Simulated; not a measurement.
The structure in question:

```yaml
crystal:
  lattice:
    - [3.83191, 0.00000, 0.00000]
    - [-1.91595, 3.31853, 0.00000]
    - [0.00000, 0.00000, 13.68364]
  atoms:
    - { symbol: Si, position: [0.66667, 0.33333, 0.14511] }
    - { symbol: Si, position: [0.66667, 0.33333, 0.68165] }
    - { symbol: Si, position: [0.33333, 0.66667, 0.37684] }
    - { symbol: Si, position: [0.33333, 0.66667, 0.91338] }
    - { symbol: Si, position: [0.66667, 0.33333, 0.31835] }
    - { symbol: Si, position: [0.66667, 0.33333, 0.85489] }
    - { symbol: Si, position: [0.33333, 0.66667, 0.62316] }
    - { symbol: Si, position: [0.33333, 0.66667, 0.08662] }
```

Work out the structure from the coordinates.

Answer. The element is silicon. The atoms follow space group P-6m2 (No. 187); the Bravais lattice is primitive hexagonal. The cell holds eight atoms. Taking every contact within bonding distance, one finds Si 3 to 4 (mean 3.8). The contacts within bonding distance build Si layers parallel to (001).

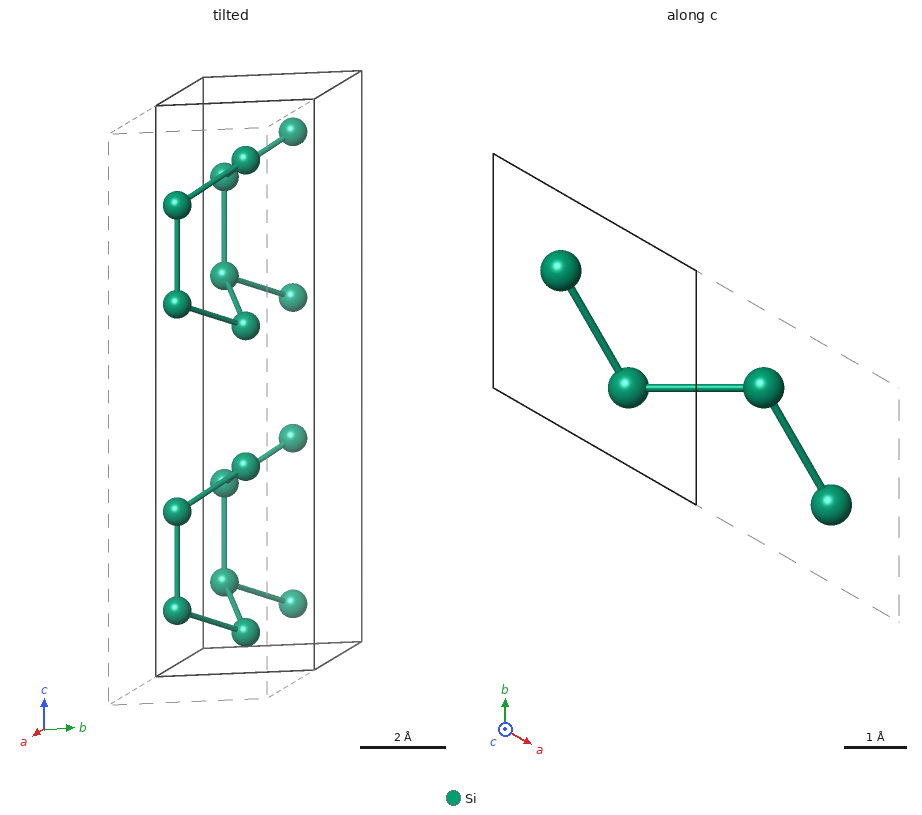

Shown here is a ball-and-stick view of the crystal, taken slightly off an axis and along the c axis. The solid frame is a single conventional unit cell within a 2×1×1 block.

Its origin is a structure listed in the Materials Project. The crystal was then opened or pressed together across a cut. It was run through an electronic-structure code as a DFT input.

At this level of theory the run's own cell isn't at rest (forces up to 1.1 eV/Å), so its distances can differ from those at equilibrium, the more so the softer the solid.

Cost: the r2SCAN single point behind this (8 atoms in its input) took 3 s of wall time on 2 threads of AMD EPYC 9R45 (Zen 5), with a peak memory of 0.76 GiB. Launch command: `dft run input.yaml --threads 2 --pin off --max-ram 5120MiB --backend cpu --events-out ev --progress --plain --runs-dir out`. The host was shared with other jobs. The program was a development build.
